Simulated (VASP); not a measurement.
**Geometry relaxation, with input and output: FeS2 (part 1 of 3)**

- system: FeS2 (Pa-3, 12 atoms in the cell)
- method: Kohn-Sham DFT of a periodic cell, PBE, VASP PAW PBE potentials, recommended, no spin polarisation (VASP 6.6.1)

The structure derives from an entry of the Crystallography Open Database.

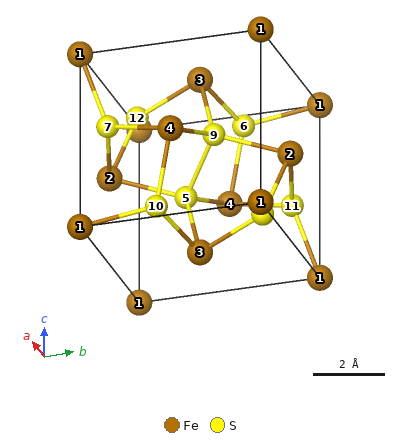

**Figure 1.** The structure as given in the input (ball-and-stick view of the cell of the calculation, seen at an oblique angle; atoms are numbered from 1 in the order of the input).

### Results in brief

- outcome: converged
- space group (tolerance 0.01 Å): Pa-3 (205)
- electrons treated: 80
- free energy: −72.1151 eV
- Fermi energy: 7.989 eV
- gap on the k-point mesh: 0.47 eV
- pressure: −0.03 GPa
- final volume: 157.81 Å³
- largest force (length of the vector) at the end: 0.002 eV/Å
- final cell: a = 5.404 Å, b = 5.404 Å, c = 5.404 Å, α = 90.00°, β = 90.00°, γ = 90.00°
- hardware: 1 thread of Intel Xeon @ 2.50GHz (Skylake/Cascade Lake), 64 GiB of memory available, shared host
- wall time: 6.2 min
- peak memory: 0.26 GiB

### INCAR
```
SYSTEM = FeS2
ALGO = Normal
EDIFF = 1E-6
EDIFFG = -0.005
ENCUT = 420
GGA = PE
IBRION = 2
ISIF = 3
ISMEAR = 0
LASPH = .True.
LCHARG = .False.
LREAL = .False.
LWAVE = .False.
NELM = 150
NSW = 40
PREC = Accurate
SIGMA = 0.02
```

### KPOINTS
```
k-points
0
Gamma
  6 6 6
  0 0 0
```

### POSCAR
```
FeS2
1.0
    5.4178000000      0.0000000000      0.0000000000
    0.0000000000      5.4178000000      0.0000000000
    0.0000000000      0.0000000000      5.4178000000
Fe S
4 8
Direct
    0.0000000000      0.0000000000      0.0000000000
    0.5000000000      0.0000000000      0.5000000000
    0.5000000000      0.5000000000      0.0000000000
    0.0000000000      0.5000000000      0.5000000000
    0.3848200000      0.3848200000      0.3848200000
    0.1151800000      0.6151800000      0.8848200000
    0.8848200000      0.1151800000      0.6151800000
    0.6151800000      0.8848200000      0.1151800000
    0.6151800000      0.6151800000      0.6151800000
    0.8848200000      0.3848200000      0.1151800000
    0.1151800000      0.8848200000      0.3848200000
    0.3848200000      0.1151800000      0.8848200000
```

Run as:
```bash
cat potpaw_PBE.64/Fe/POTCAR potpaw_PBE.64/S/POTCAR > POTCAR
mpirun -np 1 vasp_std > vasp.out
```

### OSZICAR
```
N       E                     dE             d eps       ncg     rms          rms(c)
DAV:   1     0.730158478051E+03    0.73016E+03   -0.29962E+04  2304   0.148E+03
DAV:   2     0.390048455326E+02   -0.69115E+03   -0.66922E+03  2304   0.403E+02
DAV:   3    -0.703117342486E+02   -0.10932E+03   -0.10351E+03  3440   0.159E+02
DAV:   4    -0.781174801171E+02   -0.78057E+01   -0.77092E+01  3320   0.454E+01
DAV:   5    -0.783417218945E+02   -0.22424E+00   -0.22273E+00  3576   0.837E+00    0.385E+01
DAV:   6    -0.959272806847E+02   -0.17586E+02   -0.25103E+02  3624   0.139E+02    0.501E+01
DAV:   7    -0.708697053685E+02    0.25058E+02   -0.11481E+02  3616   0.143E+02    0.144E+01
DAV:   8    -0.725923511973E+02   -0.17226E+01   -0.21185E+01  3056   0.188E+01    0.896E+00
DAV:   9    -0.721285510152E+02    0.46380E+00   -0.19217E+00  3536   0.126E+01    0.324E+00
DAV:  10    -0.721108969318E+02    0.17654E-01   -0.62975E-01  3688   0.445E+00    0.133E+00
DAV:  11    -0.720973522658E+02    0.13545E-01   -0.68860E-02  3632   0.211E+00    0.384E-01
DAV:  12    -0.720971253652E+02    0.22690E-03   -0.54969E-03  3088   0.427E-01    0.175E-01
DAV:  13    -0.720969872285E+02    0.13814E-03   -0.63698E-04  3872   0.122E-01    0.818E-02
DAV:  14    -0.720969509827E+02    0.36246E-04   -0.12032E-04  3616   0.607E-02    0.220E-02
DAV:  15    -0.720969544356E+02   -0.34528E-05   -0.10024E-05  2664   0.267E-02    0.126E-02
DAV:  16    -0.720969552364E+02   -0.80078E-06   -0.56878E-07  1688   0.579E-03
   1 F= -.72096955E+02 E0= -.72096955E+02  d E =-.720970E+02
       N       E                     dE             d eps       ncg     rms          rms(c)
DAV:   1    -0.721733632732E+02   -0.76409E-01   -0.28137E+00  2968   0.116E+01    0.260E+00
DAV:   2    -0.722723931555E+02   -0.99030E-01   -0.17436E+00  3576   0.127E+01    0.324E+00
DAV:   3    -0.721175451297E+02    0.15485E+00   -0.89263E-01  3720   0.990E+00    0.781E-01
DAV:   4    -0.721139960579E+02    0.35491E-02   -0.63155E-02  3208   0.129E+00    0.408E-01
DAV:   5    -0.721128213768E+02    0.11747E-02   -0.44161E-03  3464   0.641E-01    0.170E-01
DAV:   6    -0.721127328700E+02    0.88507E-04   -0.37779E-04  2904   0.111E-01    0.121E-01
DAV:   7    -0.721127356897E+02   -0.28198E-05   -0.56943E-05  3728   0.407E-02    0.224E-02
DAV:   8    -0.721127382115E+02   -0.25217E-05   -0.12582E-05  3160   0.213E-02    0.596E-03
DAV:   9    -0.721127381550E+02    0.56481E-07   -0.87931E-07  1568   0.731E-03
   2 F= -.72112738E+02 E0= -.72112738E+02  d E =-.157829E-01
       N       E                     dE             d eps       ncg     rms          rms(c)
DAV:   1    -0.721129037238E+02   -0.16551E-03   -0.58340E-03  2952   0.529E-01    0.119E-01
DAV:   2    -0.721131225337E+02   -0.21881E-03   -0.37648E-03  3648   0.598E-01    0.151E-01
DAV:   3    -0.721127850345E+02    0.33750E-03   -0.19295E-03  3704   0.445E-01    0.365E-02
DAV:   4    -0.721127767873E+02    0.82472E-05   -0.11808E-04  3280   0.563E-02    0.187E-02
DAV:   5    -0.721127725785E+02    0.42088E-05   -0.89809E-06  2920   0.299E-02    0.659E-03
DAV:   6    -0.721127713443E+02    0.12341E-05   -0.10105E-06  1592   0.635E-03    0.428E-03
DAV:   7    -0.721127706901E+02    0.65427E-06   -0.34386E-07  1520   0.422E-03
   3 F= -.72112771E+02 E0= -.72112771E+02  d E =-.158155E-01
       N       E                     dE             d eps       ncg     rms          rms(c)
DAV:   1    -0.721214176535E+02   -0.86463E-02   -0.53673E-01  2992   0.499E+00    0.103E+00
DAV:   2    -0.721365531682E+02   -0.15136E-01   -0.24946E-01  3576   0.477E+00    0.124E+00
DAV:   3    -0.721155915862E+02    0.20962E-01   -0.12152E-01  3648   0.350E+00    0.448E-01
DAV:   4    -0.721150181639E+02    0.57342E-03   -0.68147E-03  3304   0.489E-01    0.227E-01
DAV:   5    -0.721148030434E+02    0.21512E-03   -0.96868E-04  3720   0.291E-01    0.638E-02
DAV:   6    -0.721147731030E+02    0.29940E-04   -0.17025E-04  3464   0.936E-02    0.305E-02
DAV:   7    -0.721147731333E+02   -0.30307E-07   -0.14230E-05  3000   0.190E-02    0.232E-02
DAV:   8    -0.721147704406E+02    0.26928E-05   -0.17057E-06  1824   0.119E-02    0.129E-02
DAV:   9    -0.721147699823E+02    0.45824E-06   -0.37075E-06  2088   0.726E-03
   4 F= -.72114770E+02 E0= -.72114770E+02  d E =-.199929E-02
       N       E                     dE             d eps       ncg     rms          rms(c)
DAV:   1    -0.721155167693E+02   -0.74633E-03   -0.37511E-02  3000   0.132E+00    0.275E-01
DAV:   2    -0.721165608783E+02   -0.10441E-02   -0.17311E-02  3552   0.125E+00    0.326E-01
DAV:   3    -0.721151063991E+02    0.14545E-02   -0.84263E-03  3632   0.939E-01    0.113E-01
DAV:   4    -0.721150677169E+02    0.38682E-04   -0.51369E-04  3304   0.131E-01    0.545E-02
DAV:   5    -0.721150581496E+02    0.95674E-05   -0.62808E-05  3648   0.750E-02    0.154E-02
DAV:   6    -0.721150587462E+02   -0.59666E-06   -0.10288E-05  3080   0.236E-02    0.708E-03
DAV:   7    -0.721150589703E+02   -0.22410E-06   -0.70687E-07  1608   0.499E-03
   5 F= -.72115059E+02 E0= -.72115059E+02  d E =-.228828E-02
```

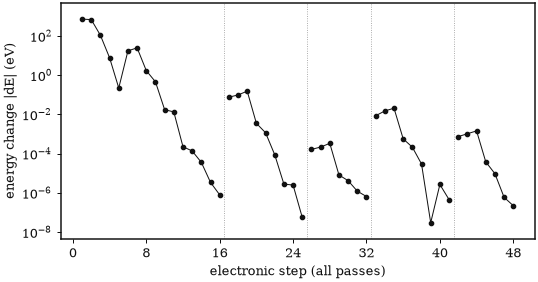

**Figure 2.** Convergence of the self-consistent field: energy change |dE| against the electronic step. Each stretch between dotted lines is the SCF of one geometry step of a relaxation. The 5 ionic steps take 7 to 16 electronic steps each. The density is held fixed in the first few steps, and dE rises again when its update begins.

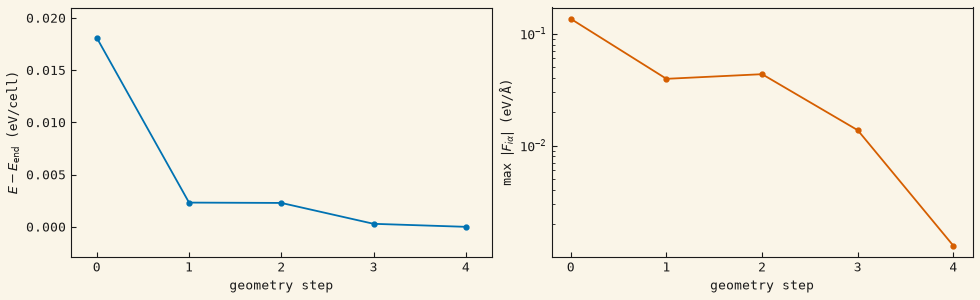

**Figure 3.** Progress of the relaxation, step by step (steps are counted from 0).

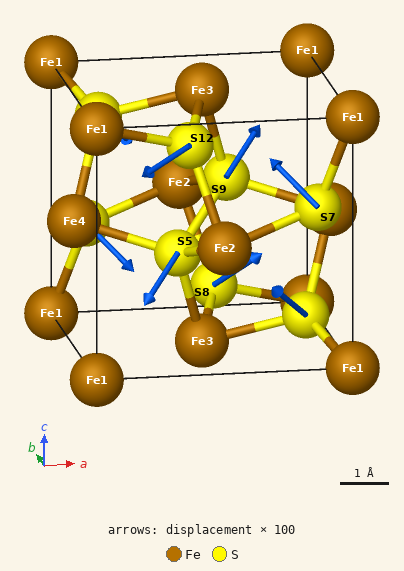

**Figure 4.** The starting structure with the displacements (without the part carried along by the change of the cell) as blue arrows, magnified 100 times (ball-and-stick view of the cell of the calculation, seen slightly off an axis). The largest moves relative to the cell, 0.015 Å, are those of 8 atoms (S5, S6, S7, S8 and others). Fe stays in place. The drawn cell changes as follows: a = b = c 5.418 → 5.404 Å (−0.3 %); the volume changes by −0.8 %. Distances before and after: S5–S9 2.162 → 2.186 Å, Fe1–S10 2.264 → 2.255 Å. The space group stays Pa-3 (No. 205). The energy falls by 18.1 meV per cell of the calculation in 4 geometry steps. The largest force component goes from 0.14 to 0.0013 eV/Å. (Atoms are counted from 1 in the order of the input.)

### Parts of OUTCAR
```
SYSTEM = FeS2
   EDIFF = 1E-6
   EDIFFG = -0.005
   ENCUT = 420
   GGA = PE
   IBRION = 2
   ISIF = 3
   ISMEAR = 0
   LASPH = .True.
   LREAL = .False.
   NELM = 150
   NSW = 40
   PREC = Accurate

 ion  position               nearest neighbor table
   1  0.000  0.000  0.000-   6 2.26   7 2.26   8 2.26  10 2.26  11 2.26  12 2.26
   2  0.500  0.000  0.500-   5 2.26   7 2.26   8 2.26   9 2.26  11 2.26  12 2.26
   3  0.500  0.500  0.000-   5 2.26   6 2.26   8 2.26   9 2.26  10 2.26  12 2.26
   4  0.000  0.500  0.500-   5 2.26   6 2.26   7 2.26   9 2.26  10 2.26  11 2.26
   5  0.385  0.385  0.385-   9 2.16   3 2.26   4 2.26   2 2.26
   6  0.115  0.615  0.885-  10 2.16   3 2.26   4 2.26   1 2.26
   7  0.885  0.115  0.615-  11 2.16   2 2.26   4 2.26   1 2.26
   8  0.615  0.885  0.115-  12 2.16   2 2.26   3 2.26   1 2.26
   9  0.615  0.615  0.615-   5 2.16   3 2.26   4 2.26   2 2.26
  10  0.885  0.385  0.115-   6 2.16   3 2.26   4 2.26   1 2.26
  11  0.115  0.885  0.385-   7 2.16   2 2.26   4 2.26   1 2.26
  12  0.385  0.115  0.885-   8 2.16   2 2.26   3 2.26   1 2.26

  LATTYP: Found a simple cubic cell.
 ALAT       =     5.4178000000

  Lattice vectors:

 A1 = (   5.4178000000,   0.0000000000,   0.0000000000)
 A2 = (   0.0000000000,   5.4178000000,   0.0000000000)
 A3 = (   0.0000000000,   0.0000000000,   5.4178000000)

Analysis of symmetry for initial positions (statically):
=====================================================================
 Subroutine PRICEL returns:
 Original cell was already a primitive cell.

 Routine SETGRP: Setting up the symmetry group for a
 simple cubic supercell.

 Subroutine GETGRP returns: Found 24 space group operations
 (whereof  6 operations were pure point group operations)
 out of a pool of 48 trial point group operations.

The static configuration has the point symmetry S_6 .
 The point group associated with its full space group is T_h .

Analysis of symmetry for dynamics (positions and initial velocities):
=====================================================================
 Subroutine PRICEL returns:
 Original cell was already a primitive cell.

 Routine SETGRP: Setting up the symmetry group for a
 simple cubic supercell.

 Subroutine GETGRP returns: Found 24 space group operations
 (whereof  6 operations were pure point group operations)
 out of a pool of 48 trial point group operations.

The dynamic configuration has the point symmetry S_6 .
 The point group associated with its full space group is T_h .

 Subroutine INISYM returns: Found 24 space group operations
 (whereof  6 operations are pure point group operations),
 and found     1 'primitive' translations

----------------------------------------------------------------------------------------

                                     Primitive cell

  volume of cell :     159.0263

  direct lattice vectors                    reciprocal lattice vectors
     5.417800000  0.000000000  0.000000000     0.184576765  0.000000000  0.000000000
     0.000000000  5.417800000  0.000000000     0.000000000  0.184576765  0.000000000
     0.000000000  0.000000000  5.417800000     0.000000000  0.000000000  0.184576765

  length of vectors
     5.417800000  5.417800000  5.417800000     0.184576765  0.184576765  0.184576765

  position of ions in fractional coordinates (direct lattice)
     0.000000000  0.000000000  0.000000000
     0.500000000  0.000000000  0.500000000
     0.500000000  0.500000000  0.000000000
     0.000000000  0.500000000  0.500000000
     0.384820000  0.384820000  0.384820000
     0.115180000  0.615180000  0.884820000
     0.884820000  0.115180000  0.615180000
     0.615180000  0.884820000  0.115180000
     0.615180000  0.615180000  0.615180000
     0.884820000  0.384820000  0.115180000
     0.115180000  0.884820000  0.384820000
     0.384820000  0.115180000  0.884820000

  ion indices of the primitive-cell ions
   primitive index   ion index
                 1           1
                 2           2
                 3           3
                 4           4
                 5           5
                 6           6
                 7           7
                 8           8
                 9           9
                10          10
                11          11
                12          12

----------------------------------------------------------------------------------------

 KPOINTS: k-points

Automatic generation of k-mesh.
 Grid dimensions read from file:
 generate k-points for:    6    6    6

 Generating k-lattice:

  Cartesian coordinates                     Fractional coordinates (reciprocal lattice)
     0.030762794  0.000000000  0.000000000     0.166666667  0.000000000  0.000000000
     0.000000000  0.030762794  0.000000000     0.000000000  0.166666667  0.000000000
     0.000000000  0.000000000  0.030762794     0.000000000  0.000000000  0.166666667

  Length of vectors
     0.030762794  0.030762794  0.030762794

  Shift w.r.t. Gamma in fractional coordinates (k-lattice)
     0.000000000  0.000000000  0.000000000

 Subroutine IBZKPT returns following result:
 ===========================================

 Found     24 irreducible k-points:

 Following reciprocal coordinates:
            Coordinates               Weight
  0.000000  0.000000  0.000000      1.000000
  0.166667  0.000000  0.000000      6.000000
  0.333333  0.000000  0.000000      6.000000
  0.500000  0.000000  0.000000      3.000000
  0.166667  0.166667  0.000000     12.000000
  0.333333  0.166667  0.000000     12.000000
 -0.166667  0.333333  0.000000     12.000000
  0.500000  0.166667  0.000000      6.000000
 -0.166667  0.500000  0.000000      6.000000
  0.333333  0.333333  0.000000     12.000000
  0.500000  0.333333  0.000000      6.000000
 -0.333333  0.500000  0.000000      6.000000
  0.500000  0.500000  0.000000      3.000000
  0.166667  0.166667  0.166667      8.000000
  0.333333  0.166667  0.166667     24.000000
  0.500000  0.166667  0.166667     12.000000
  0.333333  0.333333  0.166667     24.000000
  0.500000  0.333333  0.166667     12.000000
 -0.333333  0.500000  0.166667     12.000000
  0.500000  0.500000  0.166667      6.000000
  0.333333  0.333333  0.333333      8.000000
  0.500000  0.333333  0.333333     12.000000
  0.500000  0.500000  0.333333      6.000000
  0.500000  0.500000  0.500000      1.000000
```
